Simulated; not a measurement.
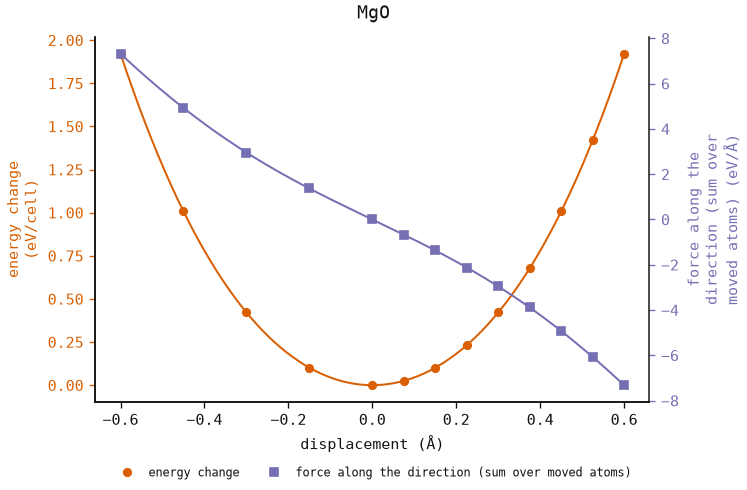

Plotted: energy change and force along the direction (sum over moved atoms) against displacement for MgO, space group Fm-3m (No. 225).

Structure:
```
CELL_PARAMETERS angstrom
4.25385 0.00000 0.00000
0.00000 -4.25385 0.00000
0.00000 0.00000 -4.25385
ATOMIC_POSITIONS crystal
Mg 0.00000 0.00000 0.00000
Mg 0.50000 0.50000 0.00000
Mg 0.50000 0.00000 0.50000
Mg 0.00000 0.50000 0.50000
O 0.50000 0.00000 0.00000
O 0.00000 0.50000 0.00000
O 0.00000 0.00000 0.50000
O 0.50000 0.50000 0.50000
```

How it was computed, with an electronic-structure code: one atom of a crystal moved along a line, all else fixed, by plane-wave density functional theory with PAW datasets, free energies less that of the undisturbed cell; scalar-relativistic. Level: PBE, no spin polarisation.

- wave cutoff: 420 eV
- k mesh: 6×6×6
- occupations: Gaussian
- smearing width: 0.05 eV
- k shift: (0, 0, 0) (mesh steps)
- start: relaxed
- moved atom: 1
- direction: (−0.7071, 0.7071, 0) (Cartesian unit vector)

The points at displacement −0.45, −0.15, 0.3 and 0.6 follow from computed ones by symmetry.

**Does the undistorted structure sit at the bottom of the curve?**

Yes: the energy rises on both sides of the starting structure, which is therefore a minimum along this path.

**How does the force along the direction (sum over moved atoms) vary with displacement?**

It falls from 7.3 eV/Å at displacement −0.600 Å to −7.3 eV/Å at 0.600 Å, and changes sign near 0.00 Å.

The computed values:

| displacement (Å) | energy change (eV/cell) | force along the direction (sum over moved atoms) (eV/Å) |
| --- | --- | --- |
| −0.600 | 1.92 | 7.3 |
| −0.450 | 1.01 | 4.9 |
| −0.300 | 0.42 | 3.0 |
| −0.150 | 0.10 | 1.4 |
| 0.000 | 0.00 | 0.0 |
| 0.075 | 0.03 | −0.7 |
| 0.150 | 0.10 | −1.4 |
| 0.225 | 0.23 | −2.1 |
| 0.300 | 0.42 | −3.0 |
| 0.375 | 0.68 | −3.9 |
| 0.450 | 1.01 | −4.9 |
| 0.525 | 1.42 | −6.1 |
| 0.600 | 1.92 | −7.3 |

Cost: 9 of the runs behind this (PBE single point; inputs of 8 atoms) needed 7.1 to 28 s of wall time each (median 19 s), on one thread of Arm Neoverse N1. Launch command: `dft run input.yaml --threads 1 --pin off --max-ram 2560MiB --backend cpu --events-out ev --progress --plain --runs-dir out`. The hosts were shared, and the program was a development build.
